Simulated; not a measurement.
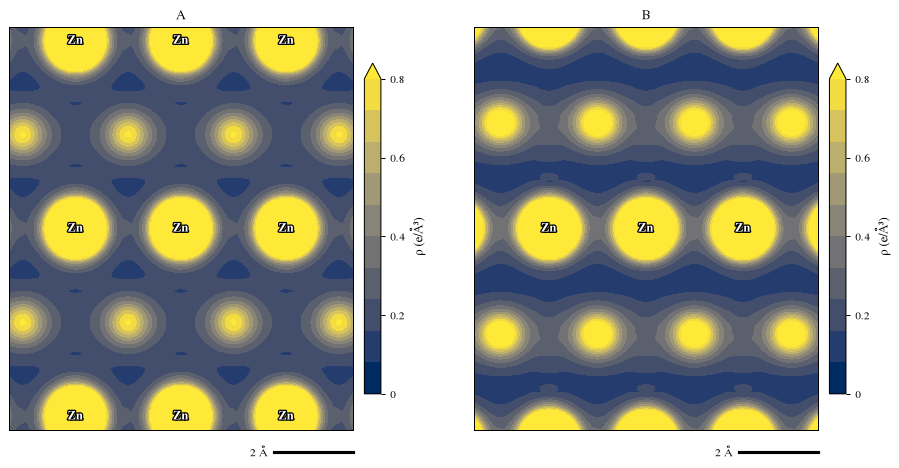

Zn. The valence pseudo-density of two cells that differ in size and shape, on the (010) plane of each (indices in the axes of the calculation cell), at one length scale and on one colour scale: A has 14.6 Å³ an atom and B 13.9.

Space group P6₃/mmc.

The calculation used DFT PBE, scalar-relativistic, plane waves, PAW.

Core electrons are frozen (PAW), and the valence fields are smoothed inside the atomic spheres.

The larger cell:

```
Zn
1.0
     2.66480    0.00000    0.00000
    -1.33240    2.30778    0.00000
     0.00000    0.00000    4.74883
Zn
2
Direct
  0.33333 0.66667 0.25000
  0.66667 0.33333 0.75000
```

The smaller cell: a = 2.452 Å, b = 2.452 Å, c = 5.342 Å, α = 90.00°, β = 90.00°, γ = 120.00°.

Q: What does the compression do to the bonding and the properties?

A: From the larger cell to the smaller, the shortest Zn–Zn contact goes from 2.66 to 2.45 Å, and the density at its midpoint from 0.25 to 0.36 e/Å³; the pressure goes from 2.2 to 16 GPa.

Two timed runs behind this (PBE single point; inputs of 2 atoms) needed 9.3 s of wall time each, on one thread of Arm Neoverse V2. Launch command: `dft run input.yaml --threads 1 --pin off --max-ram 2560MiB --backend cpu --events-out ev --progress --plain --runs-dir out`. The hosts were shared, and the program was a development build.
